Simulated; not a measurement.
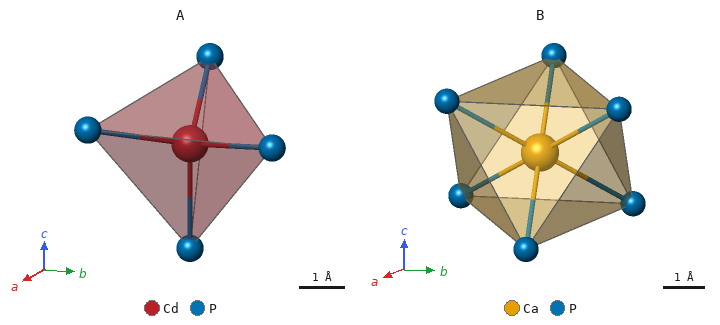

Coordination polyhedra in CaCd₂P₂ (P-3m1). The shape measure S (0 to 100) is the computed least-squares distance from an ideal polyhedron; S = 0 means ideal. Source: the geometry relaxed with the program, DFT, PBEsol, plane waves, PAW.

> Which coordination does each panel show?

A. CdP4: an essentially ideal tetrahedron (coordination number 4, S = 0.05; next best see-saw, S = 9.7); mean bond 2.64 Å.
B. CaP6: an essentially ideal octahedron (coordination number 6, S = 0.05; next best trigonal prism, S = 16.6); mean bond 2.96 Å.

The PBEsol relaxation behind this (5 atoms in its input) took 8.7 s of wall time on 2 threads of AMD EPYC 7R13 (Zen 3), with a peak memory of 0.65 GiB. The host was shared, so the time is rough. The program was a development build.
